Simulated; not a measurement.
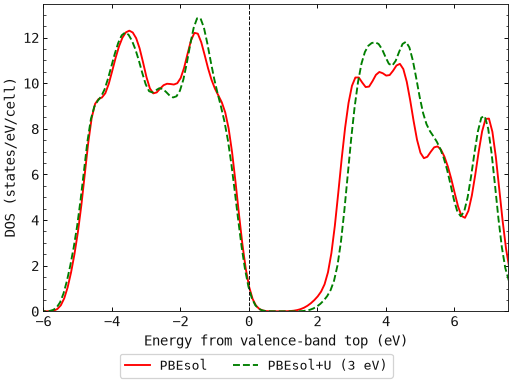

Total densities of states of TiO2, space group I4/m (No. 87), 12 atoms in the primitive cell (a = 8.702 Å, c = 3.775 Å (tetragonal axes)), by two methods on the same cell. The DOS curves are built from the levels of the k mesh with Gaussians 0.55 eV wide, which also blur the band edges; ripples of that width can come from the mesh. Each is counted from its own valence-band top.

Q: What changes from one method to the other?

A: PBEsol gives a gap of 1.58 eV and PBEsol+U (3 eV) gives a gap of 1.94 eV.

Settings. PBEsol: built-in PAW, no spin polarisation, no spin-orbit coupling, 8×8×8 k mesh, 420 eV cutoff, Fermi-Dirac smearing of 0.05 eV. PBEsol+U (3 eV): Ti d U = 3 eV, built-in PAW, no spin polarisation, no spin-orbit coupling, 8×8×8 k mesh, 420 eV cutoff, Fermi-Dirac smearing of 0.05 eV.

Gaps are the smallest over all k points computed. The PAW data sets were made with another functional. The usual form of TiO2 is rutile or anatase. LDA, GGA and most meta-GGA functionals understate gaps.

Wall time of the runs with 12 atoms in the input: PBEsol band structure, 29 s on 4 threads of Arm Neoverse V1; PBEsol+U band structure, 33 s on 4 threads of Arm Neoverse V2. Each time covers all that its run computed. The hosts were shared, and the program was a development build.
